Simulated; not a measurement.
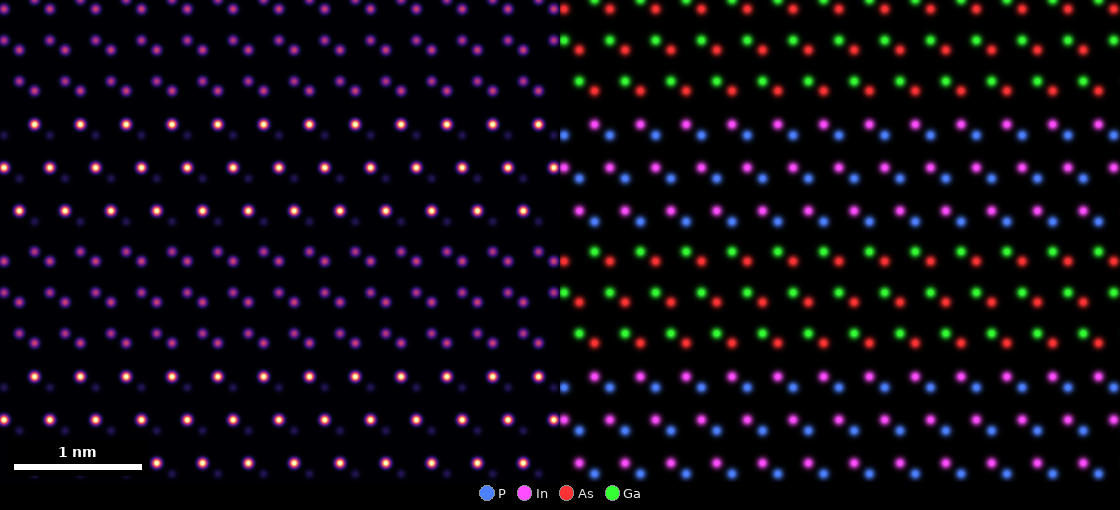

Cross-section of a periodic stack, seen along a direction in its plane, the normal pointing up. Simulated incoherent Z contrast: every atom adds Z^1.7 spread by a probe of 0.60 Å full width; channelling and multiple scattering are left out. Model: the geometry relaxed (final pressure about -1.7 GPa) with the program, DFT PBEsol, scalar-relativistic, plane waves, PAW. The right panel is a simulated map of the elements in the same area (atoms counted along the beam, one colour per element).

**What is the period along the normal, and which planes follow each other within it?**

The stack repeats every 19.8 Å with 12 planes (atoms within 0.35 Å in height count as one), going down and then starting over: In, P, In, P, In, P, Ga, As, Ga, As, Ga, As. The spacings between them run from 0.8 to 2.6 Å.

The model is a coherent stack of GaAs (111) on InP (111).

Cost: the PBEsol cell relaxation behind this (12 atoms in its input) took 8.2 min (wall time) on one thread (processor not recorded). The program was a development build.
